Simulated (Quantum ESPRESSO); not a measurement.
## Energy of CoPdO$_{2}$ along an even scaling of the cell

System: CoPdO$_{2}$ (R-3m, 4 atoms in the cell).
Method: Kohn-Sham DFT of a periodic cell, PBEsol, GBRV 1.5 PBEsol, spin-polarised (Quantum ESPRESSO 7.5).

The 5 runs differ only in the geometry, by an even scaling of the cell at fixed fractional positions. The structure derives from a Materials Project entry.

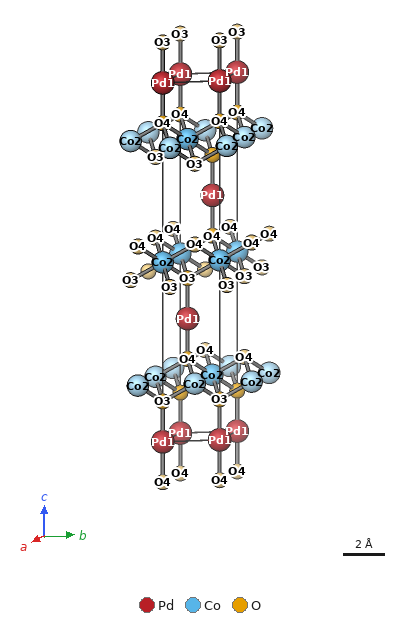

Figure 1. The structure of run 3 (ball-and-stick view of the cell 3 times as large as that of the calculation, set on its symmetry axes, seen slightly off an axis; neighbours outside the cell are drawn fainter; atoms are numbered from 1 in the order of the input). An atom can appear more than once, as a periodic image.

## Input of run 3
```
&CONTROL
  calculation = 'scf'
  prefix = 'pwscf'
  outdir = './tmp'
  pseudo_dir = './pseudo'
  tprnfor = .true.
  tstress = .true.
  disk_io = 'nowf'
/
&SYSTEM
  ibrav = 0
  nat = 4
  ntyp = 3
  ecutwfc = 56
  ecutrho = 448
  nbnd = 34
  occupations = 'smearing'
  smearing = 'fd'
  degauss = 0.00367493
  nspin = 2
  starting_magnetization(1) = 0
  starting_magnetization(2) = 0.1176
  starting_magnetization(3) = 0
/
&ELECTRONS
  conv_thr = 8d-10
  electron_maxstep = 120
  mixing_beta = 0.3
/
ATOMIC_SPECIES
Pd   106.4200 pd_pbesol_v1.4.uspp.F.UPF
Co    58.9332 co_pbesol_v1.2.uspp.F.UPF
O     15.9990 o_pbesol_v1.2.uspp.F.UPF
CELL_PARAMETERS angstrom
   1.4220809608    0.8210388255    5.9177853274
  -1.4220809608    0.8210388255    5.9177853274
   0.0000000000   -1.6420776510    5.9177853274
ATOMIC_POSITIONS crystal
Pd     0.0000000000    0.0000000000    0.0000000000
Co     0.5000000000    0.5000000000    0.5000000000
O      0.1124760000    0.1124760000    0.1124760000
O      0.8875240000    0.8875240000    0.8875240000
K_POINTS automatic
11 11 11 0 0 0
```

Command:
```bash
OMP_NUM_THREADS=1 mpirun -n 2 pw.x -nk 2 -in pw.in > pw.out
```

Lattice vectors (Å) and fractional positions of run 3:
```
   1.422081    0.821039    5.917785
  -1.422081    0.821039    5.917785
   0.000000   -1.642078    5.917785
Pd  0.000000  0.000000  0.000000
Co  0.500000  0.500000  0.500000
O   0.112476  0.112476  0.112476
O   0.887524  0.887524  0.887524
```

Run 4 differs from it as follows:
```diff
-   1.4220809608    0.8210388255    5.9177853274
-  -1.4220809608    0.8210388255    5.9177853274
-   0.0000000000   -1.6420776510    5.9177853274
+   1.4316899074    0.8265865534    5.9577715763
+  -1.4316899074    0.8265865534    5.9577715763
+   0.0000000000   -1.6531731068    5.9577715763
```

## Results, with one run withheld

| run | volume per atom (Å³) | free energy per atom, from the lowest run given (meV) | pressure (GPa) |
| --- | --- | --- | --- |
| 1 | 9.941 | 1.99 | 4.02 |
| 2 | 10.153 | 0.00 | −1.29 |
| 3 | 10.364 | 4.61 | −5.97 |
| 4 | 10.576 | ? | ? |
| 5 | 10.787 | 30.68 | −13.79 |

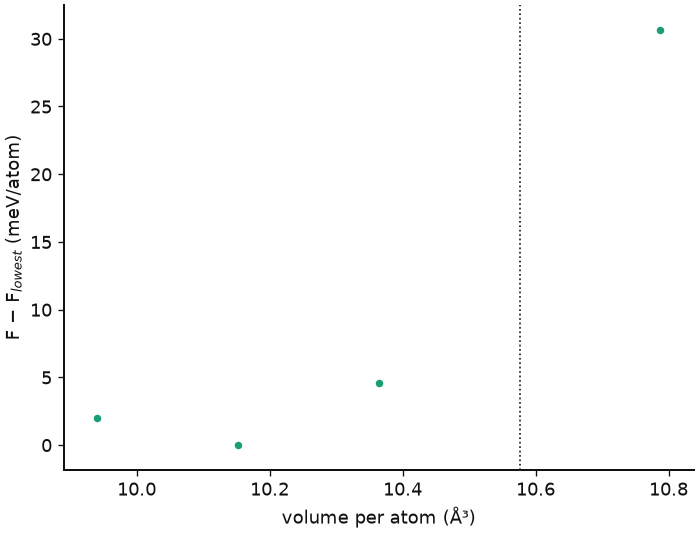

Figure 2. Free energy per atom of the runs given; the dotted line marks run 4.

What should run 4 give?

A quadratic polynomial in V^(−2/3) (the Birch–Murnaghan form), fitted to the 4 runs given, misses them by at most 0.03 meV per atom. With x = V^(−2/3) − 0.21119 Å⁻², it reads F = 2.6597 − 2037.5 x + 3.7295e+05 x² (meV per atom). At run 4 it gives 15.03 meV per atom, and the run itself gives 15.07. The slope of the fit gives a pressure −dF/dV of −9.96 GPa there, and the run prints −10.14 GPa. The two needn't agree exactly: the fit is approximate, and the printed stress carries an error of its own. The fit has its minimum at 10.107 Å³ per atom, where V d²F/dV² gives 240 GPa. Cell shape and fractional positions are held, so this is the stiffness under even scaling; the relaxed bulk modulus wasn't computed.

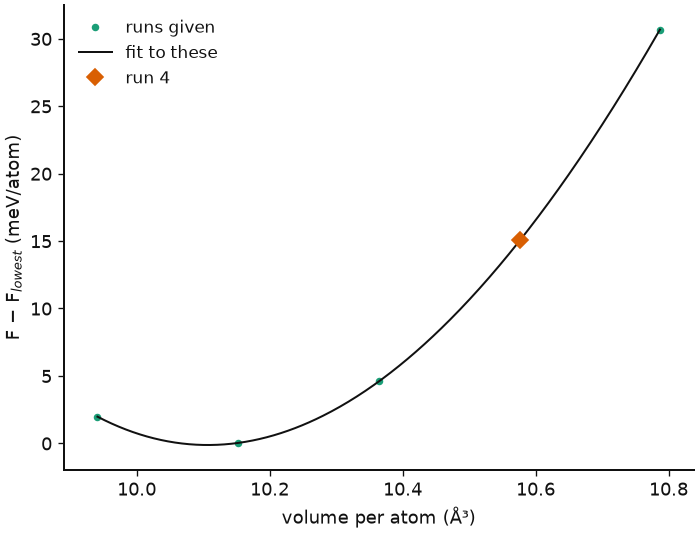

Figure 3. The fit and the withheld run.

## Some lines of the output (run 4)
```
[...]
     total energy              =    -561.34137598 Ry
     total energy              =    -561.34244287 Ry
     total energy              =    -561.34191851 Ry
     total energy              =    -561.34221172 Ry
     total energy              =    -561.34226087 Ry
     total energy              =    -561.34227333 Ry
     total energy              =    -561.34227351 Ry
     total energy              =    -561.34227430 Ry
     total energy              =    -561.34227432 Ry
     the Fermi energy is    13.5205 ev
!    total energy              =    -561.34227433 Ry
     The total energy is F=E-TS. E is the sum of the following terms:
     Computing stress (Cartesian axis) and pressure
          total   stress  (Ry/bohr**3)                   (kbar)     P=     -101.41
```

Notes on the run: negative rho.

Run times: 5 timed runs behind this (PBEsol single point; inputs of 4 atoms) took 16 to 18 min of wall time each (median 17 min), on 2 MPI ranks of Arm Neoverse V1. The hosts were shared, so the times are rough.
